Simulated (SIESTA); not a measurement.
System: TiNi, space group Pm-3m (No. 221).

Structure:
```
Ni Ti
1.0
     2.98807    0.00000    0.00000
     0.00000    2.98807    0.00000
     0.00000    0.00000    2.98807
Ni Ti
1 1
Cartesian
  0.0000 0.0000 0.0000
  1.4940 1.4940 1.4940
```

Method: DFT in numerical atomic orbitals with pseudopotentials, collinear spins; energies at scaled volumes of the given cell, shape and fractions fixed, counted from the fit's minimum, third-order Birch-Murnaghan fit (SIESTA 5.4.2). Level: PBEsol, collinear spin.

- k mesh: 9×9×9
- occupations: Fermi–Dirac
- smearing width: 0.05 eV
- potentials: PseudoDojo 0.4 standard, converted to PSML, two zetas on semicore shells
- program settings: basis DZP, mesh cutoff 800 Ry

Describe the result: the energy and pressure against volume. The volume takes the values 12.54, 12.81, 13.07, 13.34, 13.61, 13.87, 14.14 Å³/atom.

A third-order Birch–Murnaghan fit gives V0 = 13.00 Å³/atom, B0 = 178 GPa and B′ = 3.4. The energy is 9.65 meV/atom at volume 12.54 Å³/atom and 49.21 meV/atom at 14.14 Å³/atom; the lowest computed point is at volume 13.07 Å³/atom (0.40 meV/atom), in a single well. The pressure falls from 7.52 GPa at volume 12.54 Å³/atom to −12.78 GPa at 14.14 Å³/atom, and changes sign near 12.99 Å³/atom.

| volume (Å³/atom) | energy (meV/atom) | pressure (GPa) |
| --- | --- | --- |
| 12.54 | 9.65 | 7.52 |
| 12.81 | 1.37 | 2.63 |
| 13.07 | 0.40 | −1.24 |
| 13.34 | 4.93 | −4.14 |
| 13.61 | 14.56 | −7.44 |
| 13.87 | 29.69 | −10.59 |
| 14.14 | 49.21 | −12.78 |

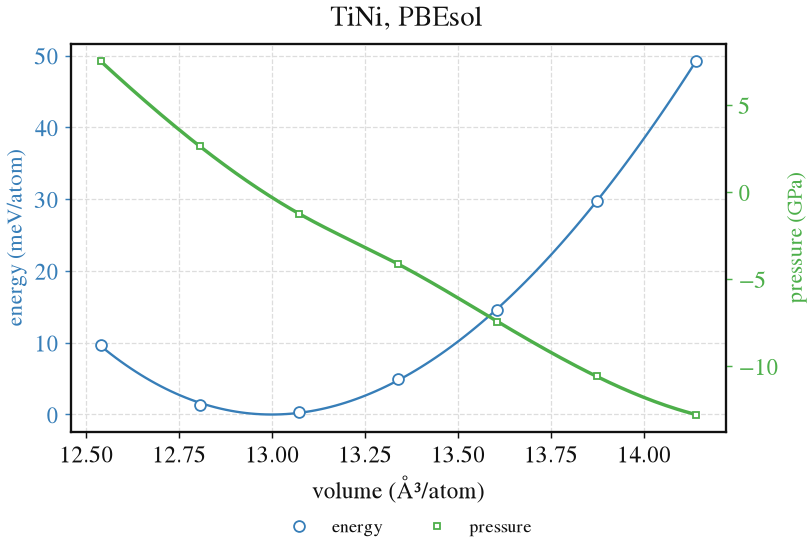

Caveats: mulliken charges mean little with such far-reaching orbitals; short basis over semicore shells.

Timing: the PBEsol equation of state behind this (2 atoms in its input) needed 32 min of wall time on one thread of Arm Neoverse V1. The host was shared, so the time is rough.
